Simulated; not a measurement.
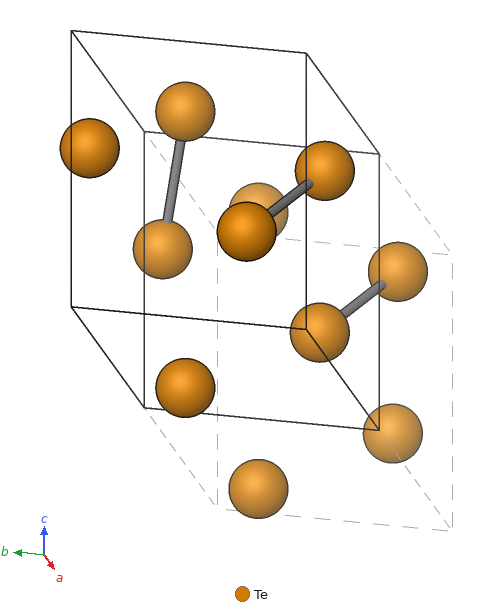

Ball-and-stick drawing of the structure, looking from a general direction. The structure is repeated 2×1×1 times; solid lines mark one conventional unit cell.

Te, space group P3_221 (No. 154), a = 4.62 Å, b = 4.62 Å, c = 5.91 Å, α = 90.00°, β = 90.00°, γ = 120.00°.

Electronic-structure method: DFT r2SCAN, scalar-relativistic, plane waves, PAW. Parameters: plane-wave cutoff 500 eV, k-point mesh 9×9×6, Gaussian smearing of 0.02 eV, no spin polarisation.

Question: Is it conducting or gapped at this level?

Answer: A semiconductor at this level, with a gap of 0.59 eV on the k-mesh (the true edges may lie between mesh points, so the gap can be somewhat smaller).

Provenance: a structure listed in the Materials Project. Relaxation method: DFT r2SCAN, scalar-relativistic, plane waves, PAW.

Timing: the r2SCAN cell relaxation behind this (3 atoms in its input) took 87 s on 2 threads (processor not recorded). The program was a development build.
